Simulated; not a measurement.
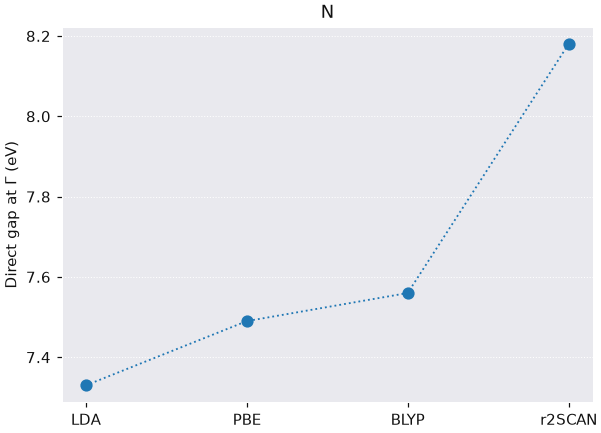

Direct gap at Γ, by several methods on one cell of N, space group P2_13, 8 atoms in the cell; cubic a = 5.815 Å. All runs are without spin-orbit coupling and carry no moments.

> How do the methods rank at Γ?

From low to high: LDA 7.33, PBE 7.49, BLYP 7.56, r2SCAN 8.18 eV.

| method | program | Γ (eV) |
| --- | --- | --- |
| LDA | unnamed code | 7.33 |
| PBE | unnamed code | 7.49 |
| BLYP | unnamed code | 7.56 |
| r2SCAN | unnamed code | 8.18 |

Settings. LDA: built-in PAW, 5×5×5 k mesh, 420 eV cutoff, Fermi-Dirac smearing of 0.05 eV. PBE: built-in PAW, 5×5×5 k mesh, 420 eV cutoff, Gaussian smearing of 0.1 eV. BLYP: built-in PAW, 5×5×5 k mesh, 420 eV cutoff, Gaussian smearing of 0.05 eV. r2SCAN: built-in PAW, 5×5×5 k mesh, 500 eV cutoff, Fermi-Dirac smearing of 0.05 eV.

These are four of the 8 methods that were run on this cell. LDA, GGA and most meta-GGA functionals understate gaps. LDA, BLYP and r2SCAN: the PAW data sets were made with another functional.

Time and hardware: 4 timed runs behind this (inputs of 8 atoms) needed 1.8 to 22 s of wall time each, on 4 threads of Intel Xeon Platinum 8488C (Sapphire Rapids) or Intel Xeon at 2.5 GHz (Skylake/Cascade Lake). The hosts were shared, so the times are rough. The program was a development build.
